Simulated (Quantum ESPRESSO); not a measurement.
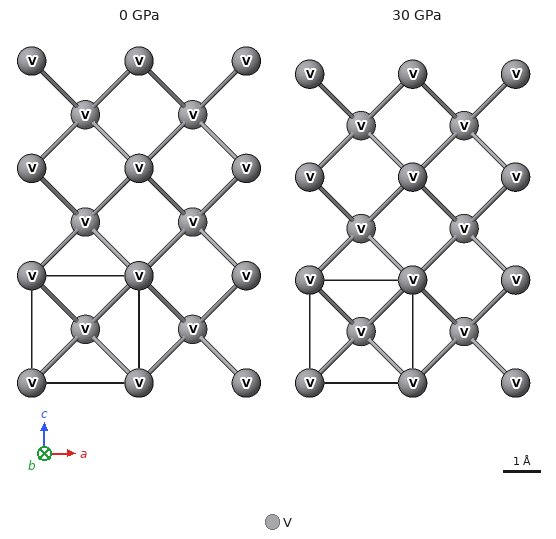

A crystal of V (set up in Im-3m), relaxed (cell and atoms) at several target pressures. The picture shows the first and the last member. Style: ball-and-stick. Shown: the conventional cell (2 times the calculation's cell), repeated 2 × 1 × 3 with one cell outlined, along the b axis. Lengths and directions refer to the drawn axes.

Computed with Quantum ESPRESSO 7.5: PBEsol, GBRV 1.5 PBEsol. Set-up: plane-wave cutoff 707.5 eV; k-point mesh 12 × 12 × 12; occupations fermi-dirac; smearing width 0.05 eV; collinear spin.

```csv
pressure (GPa),volume (Å³/atom),a (Å)
0,12.927,2.957
2,?,?
5,12.608,2.932
10,12.320,2.910
20,11.824,2.870
30,11.412,2.837
```

Q: One row is withheld. What does the calculation give there?

A: Murnaghan's form V = V₀(1 + B′P/B₀)^(−1/B′), with V₀ = 12.927 Å³ from the row at zero pressure, fits the other rows with B₀ = 190 GPa and B′ = 3.62 (largest miss 0.003 Å³). At 2 GPa it gives 12.927 × (1 + 3.62 × 2/190)^(−1/3.62) = 12.794 Å³ per atom. The calculation gives 12.795 Å³/atom (a = 2.947 Å). The estimate is 0.001 Å³/atom too low. From the first member to the last: V–V 2.957 → 2.837 Å, V–V 2.561 → 2.457 Å.

The whole series:

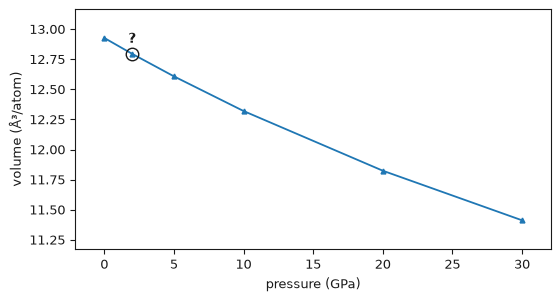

Whether another phase lies lower wasn't checked.

Limits of the set-up: only the magnetic order of this start and cell was tried (total moment 0.0 μB per cell).

Cost: 6 timed runs behind this (PBEsol cell relaxation) took 35 to 52 s of wall time each (median 38 s), on 2 MPI ranks of Arm Neoverse V2. Launch command: `OMP_NUM_THREADS=1 mpirun -n 2 pw.x -nk 2 -in pw.in > pw.out`. The hosts were shared with other jobs.
